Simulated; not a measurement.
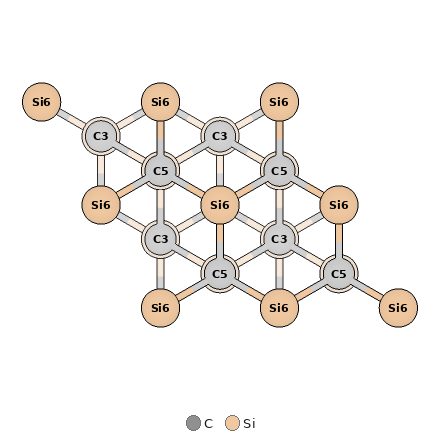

The system is H on a SiC(111) slab cut from the F-43m phase (6 atoms of substrate and one adsorbate in a 1 × 1 cell); the picture shows it without the atoms that are moved over the map. One H atom a 1 × 1 cell is placed over a mesh of places on the rigid (1 1 1) surface, and only its height is relaxed. Places are given modulo a cell vector. The map is drawn in real space over the plane of the surface. Grid: 4 × 4 points. All energies are given in eV relative to the lowest grid point. This mesh misses the points at thirds of the hexagonal cell. With one adsorbate in each 1 × 1 cell, its nearest image is 3.1 Å away, so neighbouring adsorbates interact. These are results of DFT PBEsol, scalar-relativistic, plane waves, PAW, not measurements.

Range: place along a₁ from 0.00 to 0.75; place along a₂ from 0.00 to 0.75.

### What landscape does the calculation give?

The lowest grid point is at the top site over a surface Si atom, (0/4, 0/4) of the cell vectors. The highest grid point, (2/4, 1/4) of the cell vectors [nearest 1 C at 2.02 Å and 1 Si at 1.98 Å], lies 2.17 eV above the lowest. At the lowest point the adsorbate has 1 Si at 1.51 Å as nearest neighbours, at the highest 1 C at 2.02 Å and 1 Si at 1.98 Å. Its relaxed height above the top atom is 1.51 Å at the lowest and 1.46 Å at the highest point.

| place along a₂ ↓, place along a₁ → | 0/4 | 1/4 | 2/4 | 3/4 |
| --- | --- | --- | --- | --- |
| 3/4 | 0.65 | 1.48 | 1.48 | 0.65 |
| 2/4 | 1.93 | 1.48 | 1.93 | 2.17 |
| 1/4 | 0.65 | 0.65 | 2.17 | 2.17 |
| 0/4 | 0.00 | 0.65 | 1.93 | 0.65 |

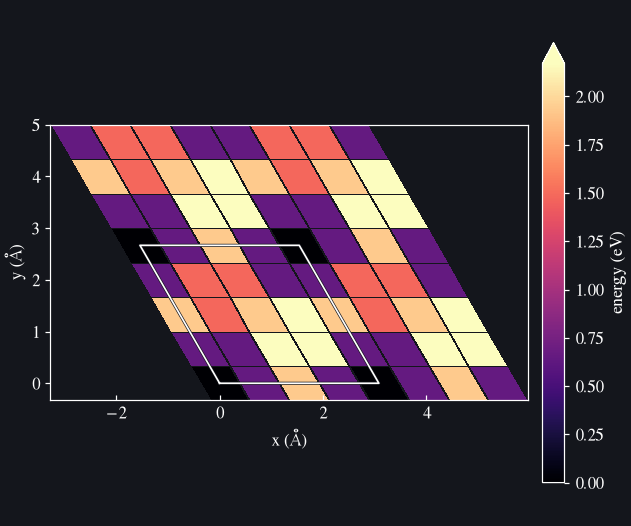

Drawn: one coloured cell a grid point, the outline of one cell of the 2 × 2 shown, one colour for all values above the top of the scale.
